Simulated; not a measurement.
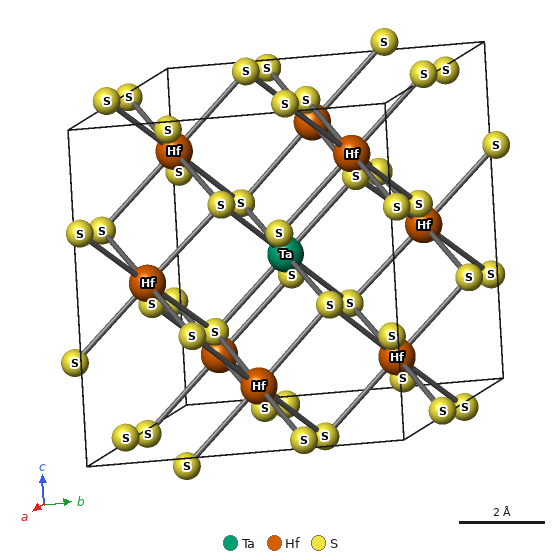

An orthographic ball-and-stick view of the structure, slightly off an axis. Atoms at the boundary of the supercell (the box) are drawn once for each face, edge or corner they touch. The host is HfS$_{2}$, in a cell of 27 sites, and the cell carries a charge of -1.

Question: What defect is present?

Answer: Tantalum on a hafnium site (a substitutional impurity). It is bonded to six S in an octahedral arrangement at about 2.5 Å. Some metal-metal contacts may not be counted.

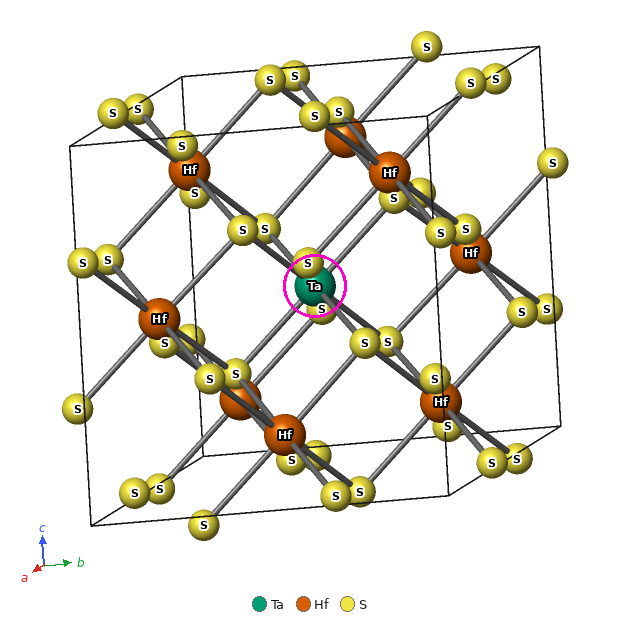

The same cell with a ring at the defect's site.

The atoms were relaxed in the host's cell with the program, DFT PBE+D3(BJ), scalar-relativistic, plane waves, PAW.

Time and hardware: the PBE+D3(BJ) relaxation behind this (27 atoms in its input) took 89 s of wall time on 4 threads of AMD EPYC 7R43 (Zen 3), with a peak memory of 2.4 GiB. The machine was shared, and the program was a development build.
